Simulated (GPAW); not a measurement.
Input file:

```
from ase import Atoms
from ase.dft.bandgap import bandgap
from ase.io import write
from ase.units import Bohr, GPa
from gpaw import GPAW, PW
from gpaw.elf import elf_from_dft_calculation

atoms = Atoms(['Cd', 'Rb', 'F', 'F', 'F'],
              cell=[[4.42498073, 0.0, 0.0],
                    [0.0, 4.42498073, 0.0],
                    [0.0, 0.0, 4.42498073]],
              scaled_positions=[[0.5, 0.5, 0.5],
                                [0.0, 0.0, 0.0],
                                [0.5, 0.5, 0.0],
                                [0.5, 0.0, 0.5],
                                [0.0, 0.5, 0.5]],
              pbc=True)

calc = GPAW(mode=PW(800),
            xc='PBE',
            kpts={'size': (6, 6, 6), 'gamma': True},
            occupations={'name': 'fermi-dirac', 'width': 0.05},
            nbands=36,
            convergence={'density': 1e-05, 'energy': 1e-05},
            maxiter=150,
            txt='gpaw.txt')
atoms.calc = calc
energy = atoms.get_potential_energy()
forces = atoms.get_forces()
stress = atoms.get_stress()
calc.write('gs.gpw')
write('result.traj', atoms)
print(f'Energy: {energy:.6f} eV')
print('Forces (eV/A):')
print(forces.round(4))
print('Stress (GPa):', (stress / GPa).round(3))
print('Fermi level:', round(calc.get_fermi_level(), 4), 'eV')
print(f'Gap: {bandgap(calc)[0]:.4f} eV, direct: {bandgap(calc, direct=True)[0]:.4f} eV')

# fields on the real-space grid
write('density.cube', atoms, data=calc.get_pseudo_density() * Bohr**3)
write('potential.cube', atoms, data=calc.get_electrostatic_potential())
write('elf.cube', atoms, data=elf_from_dft_calculation(calc).data)
```

Command:

```sh
OMP_NUM_THREADS=1 python run.py
```

Below, planes, directions and counts refer to the conventional cell (a = 4.42 Å, b = 4.42 Å, c = 4.42 Å, α = 90.00°, β = 90.00°, γ = 90.00°).

Space group Pm-3m; a structure from a database of computed crystals, not necessarily the ambient phase.

All numbers below come from Kohn-Sham DFT of a periodic cell, PBE, GPAW PAW data sets (gpaw-data 1.2.1) (GPAW).

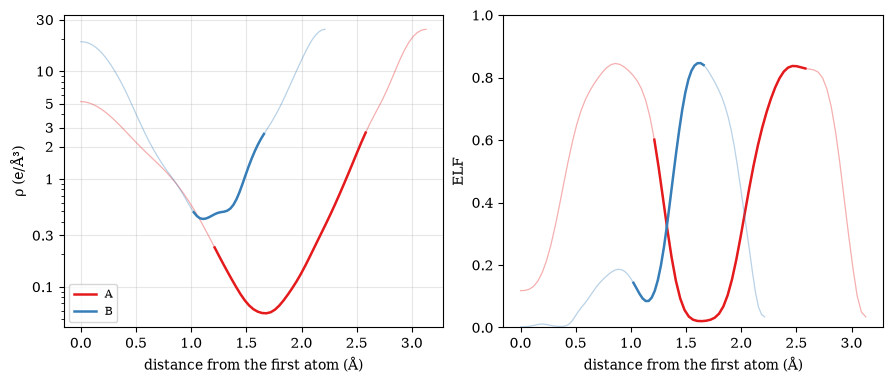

RbCdF3. Valence electron density and electron localisation function along straight lines between neighbouring atoms. Thin, pale parts lie inside the atomic spheres.

Core electrons are frozen (PAW), and the valence fields are smoothed inside the atomic spheres.

Question: Which curve belongs to which contact (Cd–F and Rb–F)? The first atom named is at distance zero.

Answer: Curve A: Rb–F (3.13 Å): the density is about 0.06 e/Å³ at the midpoint; the ELF is about 0 at the midpoint; an ionic contact with no shared pair. Curve B: Cd–F (2.21 Å): ρ at the midpoint is about 0.43 e/Å³; the ELF peaks at about 0.85 in the valence shell of F, 0.6 Å from its nucleus, and drops to about 0.10 between the two atoms: no shared electron pair shows on this line.

Run time: the PBE single point behind this (5 atoms in its input) took 58 s of wall time on one thread of Arm Neoverse V1. The host was shared with other jobs.
